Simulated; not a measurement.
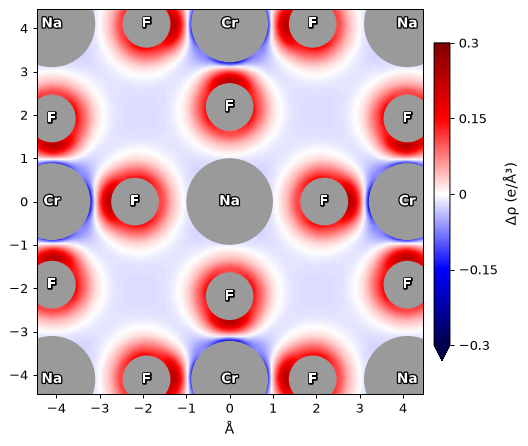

Na₃CrF₆. Bonding charge density, ρ(crystal) − Σ ρ(neutral atoms): a map on the (001) plane of the conventional cell, with grey discs over the atomic cores. Cores are masked to 1.0 Å (Na), 0.9 Å (Cr) and 0.6 Å (F).

Space group Fm-3m; the calculation finds a residual pressure of about −3 GPa at this fixed cell; spin-polarised. Net moment 3.0 μB in the 10-atom cell of the calculation; other magnetic orders weren't tried. The cell comes from a database of computed structures, not from a measurement.

These are results of DFT r2SCAN, scalar-relativistic, plane waves, PAW, not measurements.

Core electrons are frozen (PAW), so the fields are smoothed inside the atomic spheres.

**Describe the bonding charge.**

Cr–F (1.92 Å): Δρ is −0.03 e/Å³ at the midpoint (close to a masked core, so read it with care).
F–Na (2.18 Å): Δρ is about zero at the midpoint (close to a masked core, so read it with care).
Na–Na (3.55 Å): Δρ is −0.02 e/Å³ at the midpoint (this contact isn't in the plane drawn).
Cr–Na (3.55 Å): Δρ is −0.03 e/Å³ at the midpoint (this contact isn't in the plane drawn).
Over the whole cell, outside the masked cores, the largest gain lies at the edge of the masked core of F, and the largest loss lies at the edge of the masked core of Cr.
The rearranged charge, half the integral of |Δρ|, is about 0.23 e an atom.
Bader charges: Na +0.93, Cr +2.02 and F −0.80 e.

**Does the calculation give a gap?**

It is gapped, with a Kohn–Sham gap of 3.6 eV on the k-point mesh.

The run took 97 s on 2 threads of Arm Neoverse N1 (shared host), peak memory 0.95 GiB.
